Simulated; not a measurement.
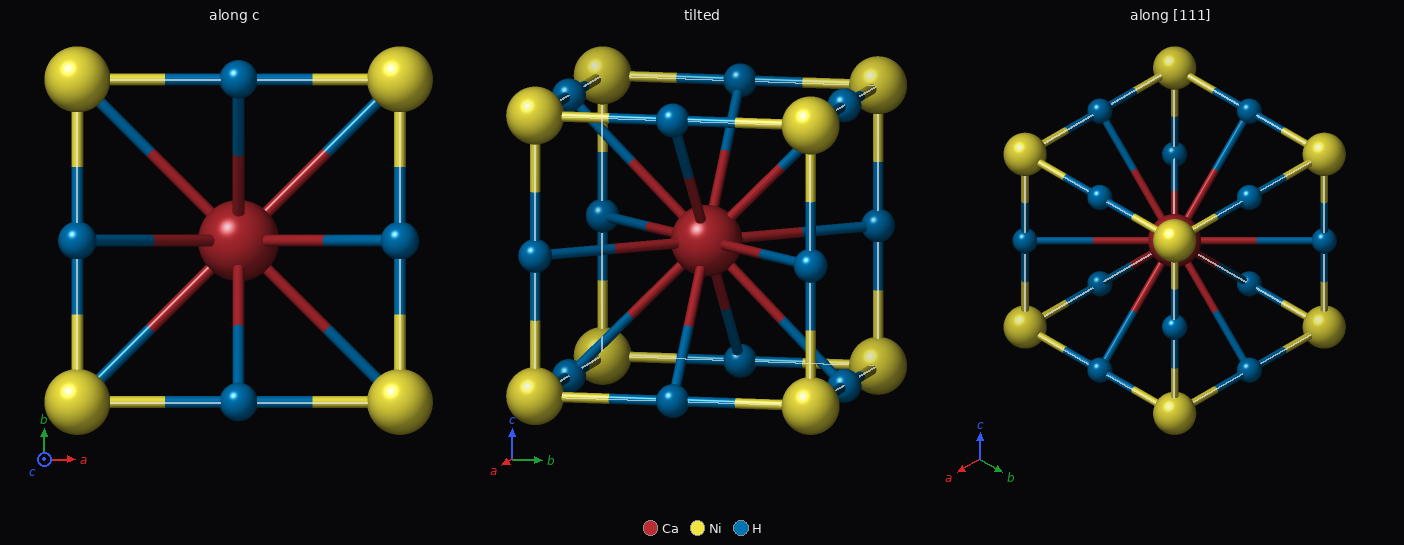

This ball-and-stick model is shown along the c axis, slightly off an axis and along [111]. The outline marks the conventional unit cell.

Formula?

CaNiH$_{3}$. The cell holds 1 Ca, 1 Ni, 3 H, counting shared atoms by their share.

What are the crystal system and the lattice centring?

Primitive cubic.

Structure type?

Cubic perovskite.

The model was built from a structure listed in the Materials Project. Earlier steps of the study may have refined or changed the cell and positions. A calculation with the program used it as input.

The PBE single point behind this (5 atoms in its input) needed 1.1 s of wall time on one thread of Arm Neoverse V2, with a peak memory of 0.29 GiB. The host was shared with other jobs. The program was a development build.
